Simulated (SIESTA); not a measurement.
**Ir: 7 runs along one coordinate**

System: Ir (P6₃/mmc, 2 atoms in the cell).
Method: Kohn-Sham DFT of a periodic cell, LDA, PseudoDojo 0.4 standard, converted to PSML, no spin polarisation (SIESTA 5.4.2).

The 7 runs differ only in the geometry, by an even scaling of the cell at fixed fractional positions. The structure derives from a Materials Project entry.

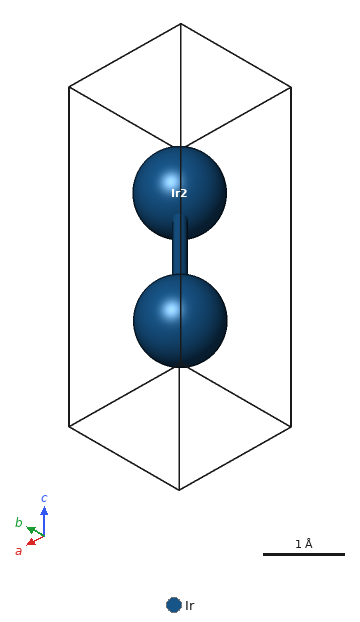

Figure 1. The structure of run 4 (ball-and-stick view of the cell of the calculation, seen at an oblique angle; atoms are numbered from 1 in the order of the input). An atom can appear more than once, as a periodic image.

### Input of run 4
```
SystemName                      Ir
SystemLabel                     Ir
NumberOfSpecies                 1
NumberOfAtoms                   2
%block ChemicalSpeciesLabel
  1  77 Ir
%endblock ChemicalSpeciesLabel

LatticeConstant                 1.0 Ang
%block LatticeVectors
     2.7513778946     0.0000000000     0.0000000000
    -1.3756889473     2.3827631521     0.0000000000
     0.0000000000     0.0000000000     4.4622900000
%endblock LatticeVectors
AtomicCoordinatesFormat         Fractional
%block AtomicCoordinatesAndAtomicSpecies
     0.3333333333     0.6666666667     0.2500000000  1  Ir
     0.6666666667     0.3333333333     0.7500000000  1  Ir
%endblock AtomicCoordinatesAndAtomicSpecies

%block kgrid.MonkhorstPack
   11   0   0  0.0
    0  11   0  0.0
    0   0   6  0.0
%endblock kgrid.MonkhorstPack
XC.Functional                   LDA
XC.Authors                      PW92
PAO.BasisSize                   DZP
PAO.EnergyShift                 0.003 Ry
Mesh.Cutoff                     800 Ry
OccupationFunction              FD
ElectronicTemperature           0.05 eV
MaxSCFIterations                120
SCF.MustConverge                false
SCF.Mixer.Method                Pulay
SCF.Mixer.Weight                0.25
SCF.Mixer.History               8
SCF.DM.Tolerance                5.0e-05
SCF.H.Tolerance                 1.0e-03 eV
WriteForces                     true
Charge.Mulliken                 end
%block PAO.Basis
  Ir 5
  n=5 0 2
    2.793 0.000
  n=6 0 2
    6.562 0.000
  n=5 1 2
    3.326 0.000
  n=6 1 1
    6.562
  n=5 2 2
    5.613 0.000
%endblock PAO.Basis
```

Command:
```bash
siesta Ir.fdf > Ir.out 2>&1
```

Run 5 differs from it as follows:
```diff
-     2.7513778946     0.0000000000     0.0000000000
-    -1.3756889473     2.3827631521     0.0000000000
-     0.0000000000     0.0000000000     4.4622900000
+     2.7695994713     0.0000000000     0.0000000000
+    -1.3847997356     2.3985435004     0.0000000000
+     0.0000000000     0.0000000000     4.4918424506
```

### Results, with one run withheld

| run | volume per atom (Å³) | free energy per atom, from the lowest run given (meV) | pressure (GPa) |
| --- | --- | --- | --- |
| 1 | 13.749 | 8.63 | 9.24 |
| 2 | 14.042 | 0.00 | 0.40 |
| 3 | 14.335 | 6.46 | −7.24 |
| 4 | 14.627 | 26.09 | −14.11 |
| 5 | 14.920 | ? | ? |
| 6 | 15.212 | 99.07 | −25.36 |
| 7 | 15.505 | 149.63 | −29.92 |

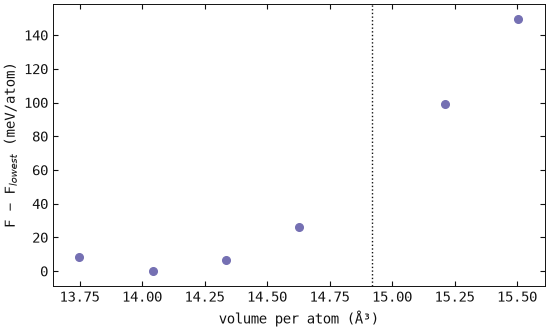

Figure 2. Free energy per atom of the runs given; the dotted line marks run 5.

What should run 5 give?

A cubic polynomial in V^(−2/3) (the Birch–Murnaghan form), fitted to the 6 runs given, misses them by at most 0.04 meV per atom. With x = V^(−2/3) − 0.16774 Å⁻², it reads F = 20.228 − 10197 x + 1.2639e+06 x² + 4.6548e+06 x³ (meV per atom). At run 5 it gives 57.54 meV per atom, and the run itself gives 57.46. The slope of the fit gives a pressure −dF/dV of −20.10 GPa there, and the run prints −20.05 GPa. The fit has its minimum at 14.057 Å³ per atom, where V d²F/dV² gives 394 GPa. Cell shape and fractional positions are held, so this is the stiffness under even scaling; the relaxed bulk modulus wasn't computed.

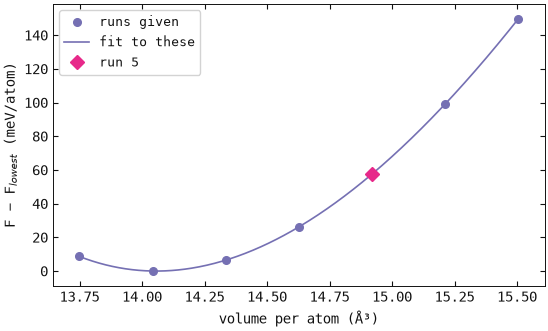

Figure 3. The fit and the withheld run.

### Some lines of the output (run 5)
```
[...]
outcell: Cell volume (Ang**3)        :     29.8393
stepf: Fermi-Dirac step function
siesta: Etot    =     -6252.095261
siesta: FreeEng =     -6252.116401
        iscf     Eharris(eV)        E_KS(eV)     FreeEng(eV)     dDmax    Ef(eV) dHmax(eV)
siesta: E_KS(eV) =            -6255.0715
siesta: E_KS - E_eggbox =     -6255.0715
siesta: Etot    =     -6255.071461
siesta: FreeEng =     -6255.098527
siesta:         Fermi =      -2.486577
siesta: Cell volume =         29.839331 Ang**3
    Orbital volume contribution        =           1.461992 eV
```

Notes: Points of doubt noted for this run: mulliken charges of long orbitals; valence orbitals made in semicore potential. Spin–orbit coupling is left out, which matters for Ir. With a small basis of atomic orbitals these values can differ much from converged plane-wave results.

Time and hardware: 7 timed runs behind this (LDA single point; inputs of 2 atoms) took 35 to 47 s of wall time each (median 45 s), on one thread of Arm Neoverse V1. Launch command of the longest: `siesta < Ir.fdf > Ir.out 2>&1`. The hosts were shared with other jobs.
